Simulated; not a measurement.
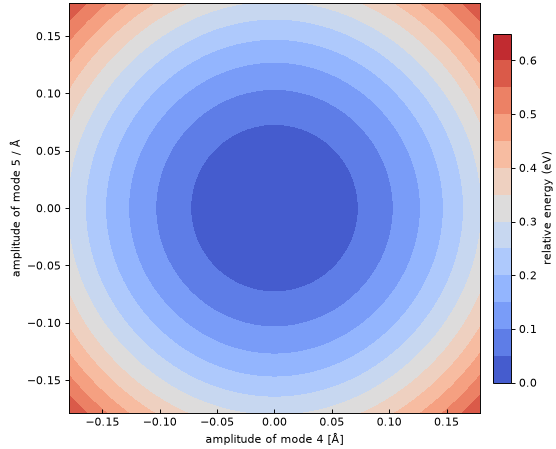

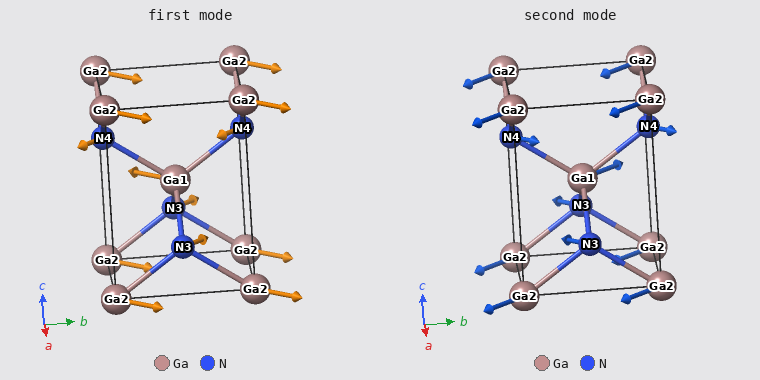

Energy landscape of GaN (F-43m, No. 216; 4 atoms in the cell). The energy is mapped over two normal modes frozen in (zone-centre modes of the 4-atom cell of this scan, which folds in the wave vector (0, 1/2, 1/2) of the primitive cell). First axis: amplitude of mode 4 (185 cm⁻¹), largest displacement. Second axis: amplitude of mode 5 (185 cm⁻¹), largest displacement. Nothing is relaxed (the cell and all other modes fixed). The grid has 7 × 7 points; 10 points were computed and 39 follow by symmetry. Points are written as (first, second). All energies are given in eV per cell relative to the lowest grid point. Level of theory: DFT PBE, scalar-relativistic, plane waves, PAW. Settings: cutoff 520 eV, k-mesh 8×8×6 in the order of the run's cell vectors, gaussian smearing 0.05 eV, no spin polarisation.

In the figure: filled contours. Between grid points the surface is interpolated. The second picture is the structure at the lowest point

**Describe this landscape.**

The lowest grid point is at (0.000 Å, 0.000 Å). It is the only kind of minimum in the scanned range. The highest grid point, (−0.179 Å, −0.179 Å), lies 0.600 eV above the lowest. The gap on the k-mesh is 1.5 eV at the lowest point and runs from 1.2 to 1.5 eV over the map.

Each point was launched as `dft run input.yaml --threads 1 --pin off --max-ram 2048MiB --backend cpu --events-out ev --progress --plain --runs-dir out`. Time for the 10 points that were run: 4.2 min on 1 thread of Arm Neoverse N1, on a shared host.

PAW datasets: the set soft_1.
